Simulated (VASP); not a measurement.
Consider Li2S.

```cif
data_structure
_symmetry_space_group_name_H-M 'P 1'
_symmetry_Int_Tables_number 1
_cell_length_a 3.5259
_cell_length_b 3.5259
_cell_length_c 7.4796
_cell_angle_alpha 90.000
_cell_angle_beta 90.000
_cell_angle_gamma 90.000
_cell_volume 92.99
loop_
_atom_site_label
_atom_site_type_symbol
_atom_site_fract_x
_atom_site_fract_y
_atom_site_fract_z
_atom_site_occupancy
Li1 Li 0.00000 0.50000 0.25000 1
Li2 Li 0.50000 0.00000 0.75000 1
Li3 Li 0.50000 0.00000 0.25000 1
Li4 Li 0.00000 0.50000 0.75000 1
S1 S 0.00000 0.00000 0.00000 1
S2 S 0.50000 0.50000 0.50000 1
```

Space group I4/mmm.

These are results of VASP, Kohn-Sham DFT of a periodic cell, PBEsol, VASP PAW PBE potentials, recommended, not measurements.

Question: What can the converged valence pseudo-density and electron localisation function tell about the bonding?

Answer: Li–S (2.57 Å): ρ at the midpoint is about 0.25 e/Å³; the ELF peaks at about 0.85 in the valence shell of S, 0.9 Å from its nucleus, and falls to about 0 next to Li: a closed-shell, largely ionic contact.

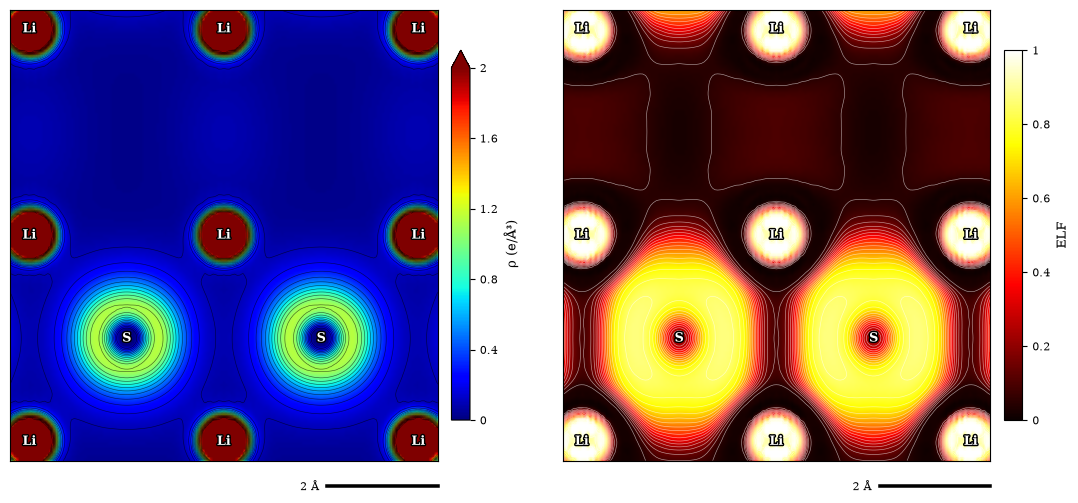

Computed valence pseudo-density and electron localisation function on the (010) plane of the conventional cell, in this order. 

The PBEsol single point behind this (3 atoms in its input) took 29 s (wall time) on one MPI rank of Intel Xeon 6975P-C (Granite Rapids). Command: `mpirun -np 1 vasp_std > vasp.out`. The host was shared with other jobs.
